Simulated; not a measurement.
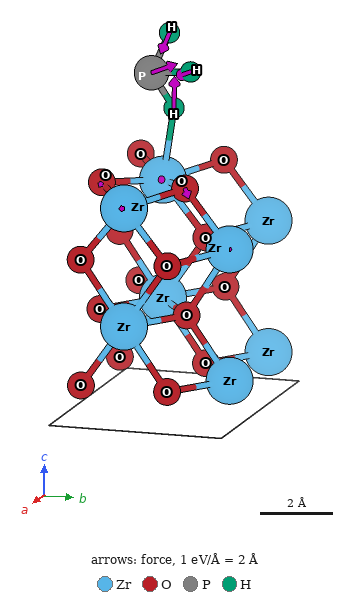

Starting geometry of a slab of composition Zr8PH3O16 (cut from the Fm-3m phase) with the computed forces as purple arrows. Style: ball-and-stick. Shown: the cell of the calculation, outlined in the plane, without the vacuum (origin shifted), slightly off an axis.

Case: 1 PH3 a cell, upright, over a bridge O-Zr site. The slab is the (1 1 0) face of ZrO2 with PH3 on it. 12 atoms are held fixed.

Method: DFT PBE+D3(BJ), scalar-relativistic, plane waves, PAW. (plane-wave cutoff 420 eV; k-point mesh 2 × 3 × 1; occupations gaussian; smearing width 0.05 eV; no spin polarisation; dipole correction; atoms relaxed in a fixed cell; force threshold 0.04 eV/Å; at most 100 steps)

> Is this structure relaxed? If not, where do the atoms go?

It isn't relaxed: the largest force vector, on an H atom, is 0.57 eV/Å. The final displacements have little in common with the starting forces (cosine between the two patterns 0.23). An H atom moves most: 2.06 Å within the plane. By element the largest moves are H 2.06 Å, P 1.95 Å, O 0.08 Å, Zr 0.04 Å. The cell stays as it was. Among the contacts that change: H–Zr 2.572 → 3.477 Å, O–Zr 2.192 → 2.301 Å, O–Zr 2.192 → 2.259 Å, O–Zr 2.192 → 2.129 Å. Bond angles that change, for instance: H–P–H 93.8° → 97.3°, O–Zr–O 110.3° → 108.0°. Over 23 geometry steps the energy falls by 0.589 eV per cell of the calculation. Largest force component left free by the constraints: 0.52 eV/Å at the start, 0.022 eV/Å at the end. Cost: 9.4 min on 4 threads of Intel(R) Xeon(R) Platinum 8175M CPU @ 2.50GHz (Skylake/Cascade Lake), on a shared host, peak memory 2.1 GiB.

Limits of the set-up: the periodic images lie only 5.1 Å apart, so the values are limited by the cell's size.
